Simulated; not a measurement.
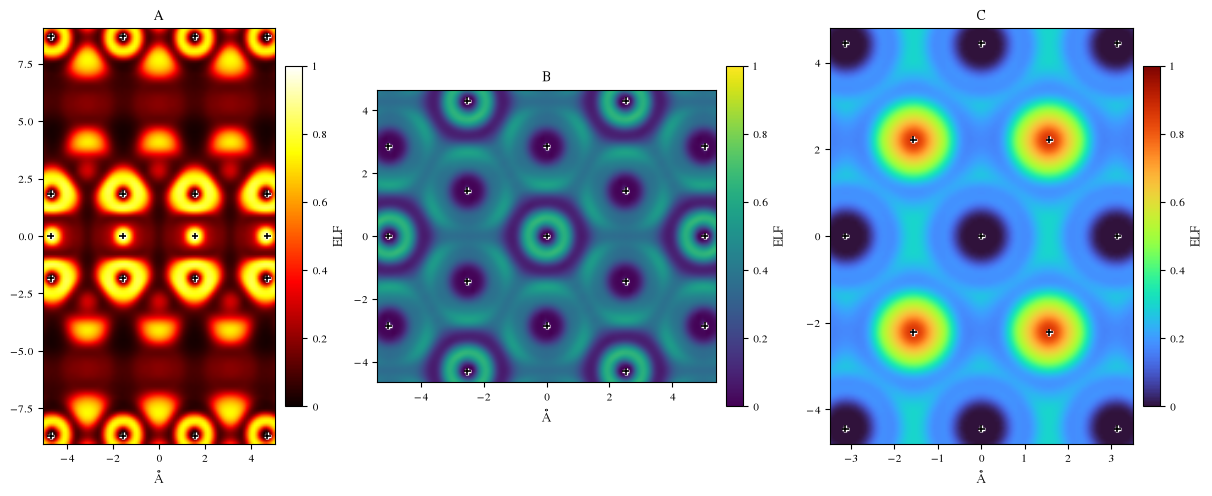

The electron localisation function of 3 systems, each on a plane through atoms (crosses mark nuclei in the plane).

Computed with DFT r2SCAN, scalar-relativistic, plane waves, PAW.

System 1: TiGe2, the (001) plane of the conventional cell. Space group Fddd; computed without spin polarisation.

```yaml
crystal:
  lattice:
    - [5.03236, 0.00000, 0.00000]
    - [0.00000, 0.00000, -8.61811]
    - [0.00000, 8.75305, 0.00000]
  atoms:
    - { symbol: Ti, position: [0.25000, 0.75000, 0.25000] }
    - { symbol: Ti, position: [0.75000, 0.75000, 0.75000] }
    - { symbol: Ti, position: [0.75000, 0.25000, 0.25000] }
    - { symbol: Ti, position: [0.25000, 0.25000, 0.75000] }
    - { symbol: Ti, position: [0.00000, 0.50000, 0.00000] }
    - { symbol: Ti, position: [0.50000, 0.50000, 0.50000] }
    - { symbol: Ti, position: [0.50000, 0.00000, 0.00000] }
    - { symbol: Ti, position: [0.00000, 0.00000, 0.50000] }
    - { symbol: Ge, position: [0.75000, 0.58210, 0.25000] }
    - { symbol: Ge, position: [0.25000, 0.58210, 0.75000] }
    - { symbol: Ge, position: [0.25000, 0.08210, 0.25000] }
    - { symbol: Ge, position: [0.75000, 0.08210, 0.75000] }
    - { symbol: Ge, position: [0.75000, 0.91790, 0.25000] }
    - { symbol: Ge, position: [0.25000, 0.91790, 0.75000] }
    - { symbol: Ge, position: [0.25000, 0.41790, 0.25000] }
    - { symbol: Ge, position: [0.75000, 0.41790, 0.75000] }
    - { symbol: Ge, position: [0.50000, 0.66790, 0.00000] }
    - { symbol: Ge, position: [0.00000, 0.66790, 0.50000] }
    - { symbol: Ge, position: [0.00000, 0.16790, 0.00000] }
    - { symbol: Ge, position: [0.50000, 0.16790, 0.50000] }
    - { symbol: Ge, position: [0.00000, 0.83210, 0.00000] }
    - { symbol: Ge, position: [0.50000, 0.83210, 0.50000] }
    - { symbol: Ge, position: [0.50000, 0.33210, 0.00000] }
    - { symbol: Ge, position: [0.00000, 0.33210, 0.50000] }
```

System 2: TaCuN2, the (010) plane of the conventional cell. Space group R-3m; computed without spin polarisation.

System 3: ZnAg, the (011̄) plane of the conventional cell. Space group Pm-3m; computed without spin polarisation.

### Match each panel to its system.

Panel A is system 2, TaCuN2: the plane holds Ta, Cu and N. Cu–N (1.85 Å): the ELF peaks at about 0.85 in the valence shell of N, 0.6 Å from its nucleus, and is about 0.30 at the midpoint. Panel B is system 1, TiGe2: the plane holds Ti and Ge. Ti–Ge (2.86 Å): the ELF is about 0.40 at the midpoint. Panel C is system 3, ZnAg: the plane holds Zn and Ag. Zn–Ag (2.72 Å): the ELF is about 0.20 at the midpoint; no shared electron pair shows on this line.

Run times: 3 timed runs behind this (r2SCAN cell relaxation; inputs of 2 to 6 atoms) took 36 s to 11 min of wall time each, on one thread of Arm Neoverse V1 or Intel Xeon Platinum 8375C (Ice Lake). Launch command: `dft run input.yaml --threads 1 --pin off --max-ram 2560MiB --backend cpu --events-out ev --progress --plain --runs-dir out`. The hosts were shared with other jobs. The program was a development build.
